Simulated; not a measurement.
## Te (space group Pmma, No. 51): the states at the Fermi level

Input

```yaml
crystal:
  lattice:
    - [9.21401589, 0.0, 0.0]
    - [0.0, 3.15220164, 0.0]
    - [0.0, 0.0, 4.4566412]
  atoms:
    - { symbol: Te, position: [0.75, 0.5, 0.5206231] }
    - { symbol: Te, position: [0.25, 0.5, 0.4793769] }
    - { symbol: Te, position: [0.0, 0.5, 0.0] }
    - { symbol: Te, position: [0.5, 0.5, 0.0] }
basis:
  ecutwfc: 420
kpoints:
  mp_grid: { grid: [6, 12, 10] }
hamiltonian:
  xc: pbe
scf:
  occupations: { method: gaussian, width: 0.05 }
output:
  forces: true
  eigenvalues: true
  eigenstates:
    nscf_kmesh: { grid: [10, 30, 22] }
    top_band: c6
    de_dk: true
    localisation: false
  stress: true
checkpoint:
  write: ck
  compress: false
  write_wavefunctions: false
  write_every: 100000
```

Launched as:

```sh
dft run input.yaml --threads 1 --pin off --max-ram 3072MiB --backend cpu --events-out ev --progress --plain --runs-dir out
```

These are results of DFT PBE, scalar-relativistic, plane waves, PAW; levels and slopes on a dense k mesh at the converged density, not measurements. No spin polarisation. Mesh 10×30×22, interpolated with the band slopes. The geometry was not relaxed. The cell comes from a database of computed structures, not from a measurement.

Part 1: The sheets

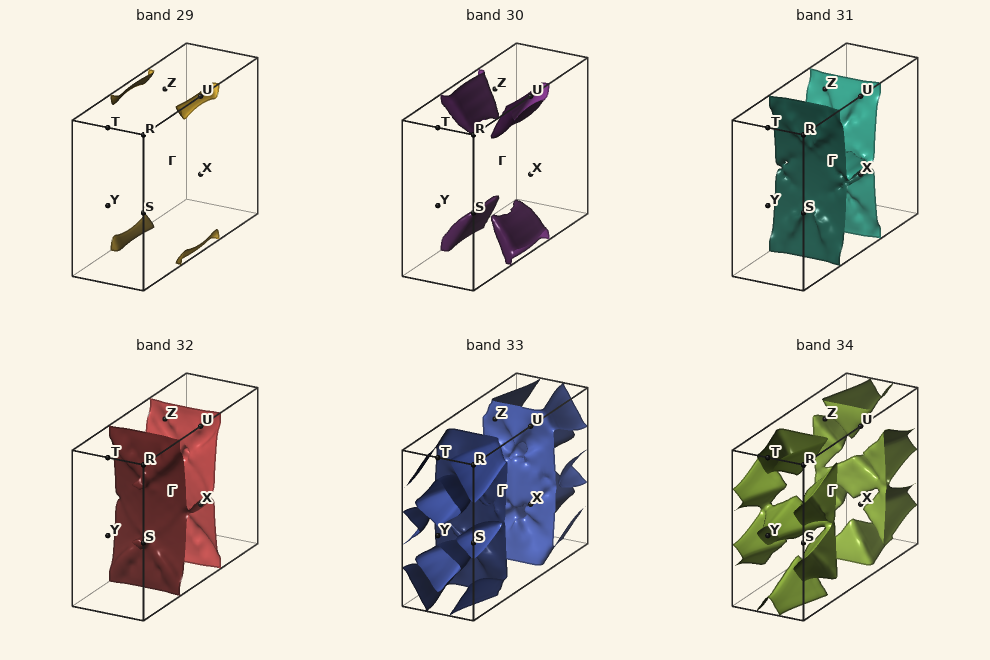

Computed Fermi surface of this crystal. Each panel holds one band. The brighter face of a sheet looks towards empty states.

Question: Describe the Fermi surface sheet by sheet.

Answer: Six bands cross the Fermi level; this is a three-dimensional metal.

Band 29: one hole pocket centred at U (0.47 % of the zone).
Band 30: one hole pocket centred at U (3.7 % of the zone).
Band 31: an open sheet between a filled part that runs through the repeated zones in all directions and an empty one that does so in two.
Band 32: an open sheet between a filled part that runs through the repeated zones in all directions and an empty one that does so in two.
Band 33: one hole pocket centred at S (1.5 % of the zone) and an open sheet between a empty part that runs through the repeated zones in all directions and a filled one that does so in two.
Band 34: one electron pocket centred at T (6.1 % of the zone) and one open electron tube parallel to Γ–X.
A pocket cut by a face of the zone is counted once with the part on the opposite face.

Question: How large are the density of states and the plasma frequency?

Answer: The density of states at the Fermi level is 2.3 states/eV per primitive cell. The intraband plasma frequencies along the cartesian axes x, y and z of the cell as given are 8.0, 9.4 and 7.5 eV.

Part 2: Cuts and bands

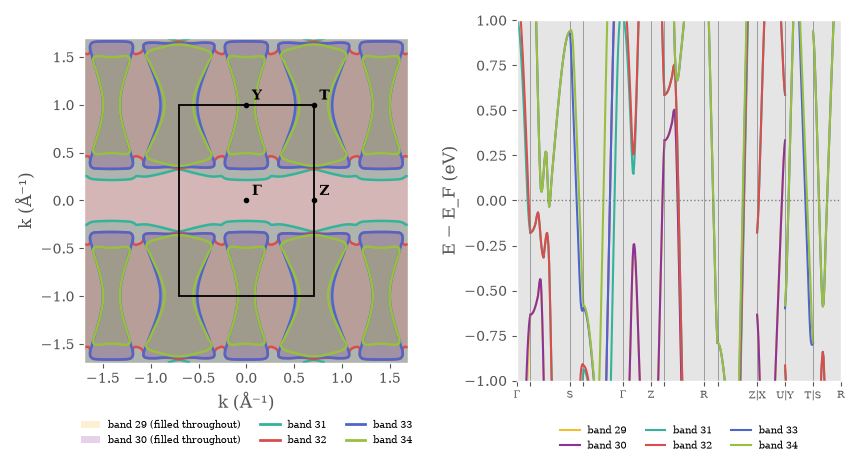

This crystal: cut through the Fermi surface in the plane through Γ, Z and Y, filled states shaded, and the bands that cross the Fermi level.

Question: Give each band's level at the labelled points, in eV from the Fermi level.

Answer:
| band | Γ | X | Z | U | Y | S |
| --- | --- | --- | --- | --- | --- | --- |
| band 29 | below | −0.63 | below | +0.33 | below | below |
| band 30 | below | −0.63 | below | +0.33 | below | below |
| band 31 | above | −0.18 | above | +0.59 | −0.94 | below |
| band 32 | above | −0.18 | above | +0.59 | −0.92 | below |
| band 33 | above | above | above | above | −0.60 | +0.94 |
| band 34 | above | above | above | above | −0.58 | +0.94 |

Negative values are filled states; "above" and "below" lie outside the plotted window.

Part 3: Speeds

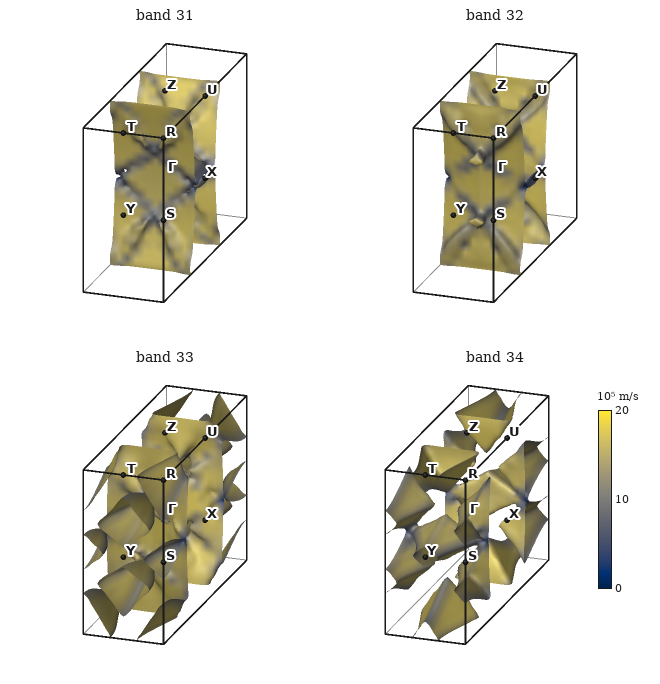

Fermi surface of this crystal (the four sheets of greatest area among six bands), coloured by the Fermi speed.

Question: How fast are the electrons on each sheet?

Answer: Band 31: 7.1 to 17 × 10⁵ m/s over most of the sheet, 13 × 10⁵ m/s on average over states. Band 32: 6.0 to 17 × 10⁵ m/s over most of the sheet, 14 × 10⁵ m/s on average over states. Band 33: 9.8 to 17 × 10⁵ m/s over most of the sheet, 14 × 10⁵ m/s on average over states. Band 34: 9.2 to 17 × 10⁵ m/s over most of the sheet, 14 × 10⁵ m/s on average over states.

Spin-orbit coupling is left out; with Te it can split, shift or remove sheets. Necks and pockets thinner than about two mesh steps aren't resolved, so separate pockets may in truth be joined.

Cost: 4.8 min on 1 thread of Arm Neoverse V1 (shared host), peak memory 2.4 GiB.
